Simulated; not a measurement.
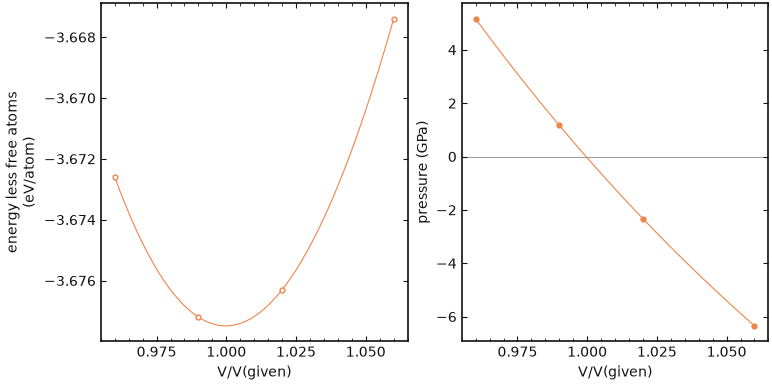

Caption: Energy less free atoms and pressure against V/V(given) for Be, space group P4_2/mnm (No. 136).

V(given) is 8.01 Å³/atom.

The energy less free atoms is −3.6726 eV/atom at V/V(given) 0.96 and −3.6674 eV/atom at 1.06; the lowest computed point is at V/V(given) 0.99 (−3.6772 eV/atom), and no other minimum shows. The pressure falls from 5.2 GPa at V/V(given) 0.96 to −6.3 GPa at 1.06, and changes sign near 1.00.

Method: periodic Kohn-Sham DFT of a crystal at fixed atoms, scaled to the stated factor times the given cell; pressure positive in compression, energy less spherical unpolarised free atoms. Level: PBE.

```json
{"setting": "method", "value": "all-electron LAPW"}
{"setting": "relativity", "value": "scalar"}
{"setting": "k mesh", "value": "9×9×14"}
{"setting": "occupations", "value": "Fermi–Dirac"}
{"setting": "smearing width", "value": "0.05 eV"}
{"setting": "basis error target", "value": "1 (meV/atom)"}
{"setting": "nucleus", "value": "Gaussian"}
```

Cell as given: a = 3.747 Å, b = 3.747 Å, c = 2.281 Å, α = 90.00°, β = 90.00°, γ = 90.00°; 4 atoms.

Limits of the calculation: shape and atomic fractions are frozen while scaling, which makes layered, chain and framework solids too stiff.

Timing: 4 timed runs behind this (inputs of 4 atoms) needed 7.8 to 8.4 s of wall time each, on one thread of Arm Neoverse V1. Launch command: `dft run input.yaml --threads 1 --pin off --max-ram 6144MiB --backend cpu --events-out ev --progress --plain --runs-dir out`. The hosts were shared, so the times are rough. The program was a development build.
